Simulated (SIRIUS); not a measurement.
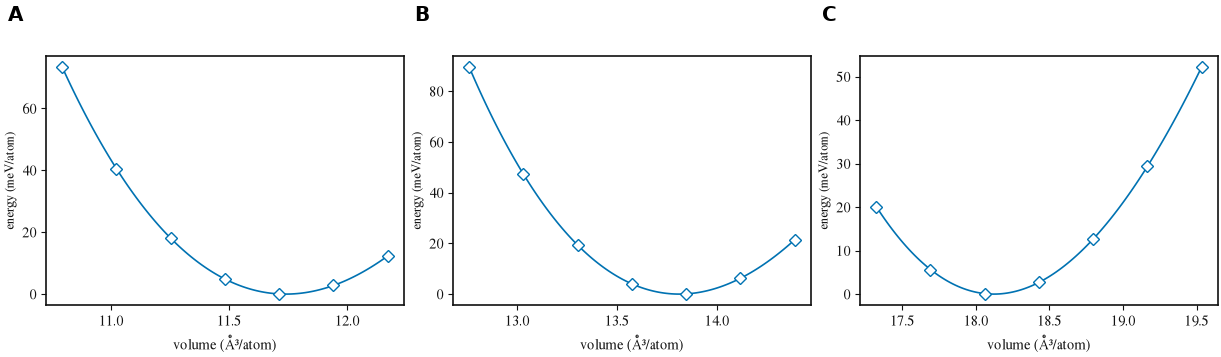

Each panel shows the energy against volume for one of these solids: HfN, Fm-3m (No. 225); Nb, Im-3m (No. 229); Ru, P6_3/mmc (No. 194).

Calculation (SIRIUS 7.12.0): plane-wave DFT, no spin polarisation; energies at scaled volumes of the given cell, shape and fractions fixed, counted from the fit's minimum, third-order Birch-Murnaghan fit. Level: PBE.

Q: Match the panels to the solids.

A: A is HfN (energy from 0.06 meV/atom to 73.28 meV/atom, V0 11.74 Å³/atom, B0 265 GPa); B is Ru (energy from 0.08 meV/atom to 89.46 meV/atom, V0 13.81 Å³/atom, B0 307 GPa); C is Nb (energy from 0.12 meV/atom to 52.19 meV/atom, V0 18.12 Å³/atom, B0 171 GPa).

For Ru, limits of the calculation: coarse k mesh; the atomic fractions, and in a volume scan the shape, are frozen while scaling, which makes layered, chain and framework solids too stiff.

Cost: 3 timed runs behind this took 55 s to 2.5 min of wall time each, on one thread of Intel Xeon 6975P-C (Granite Rapids) or Intel Xeon Platinum 8488C (Sapphire Rapids). The hosts were shared, so the times are rough.
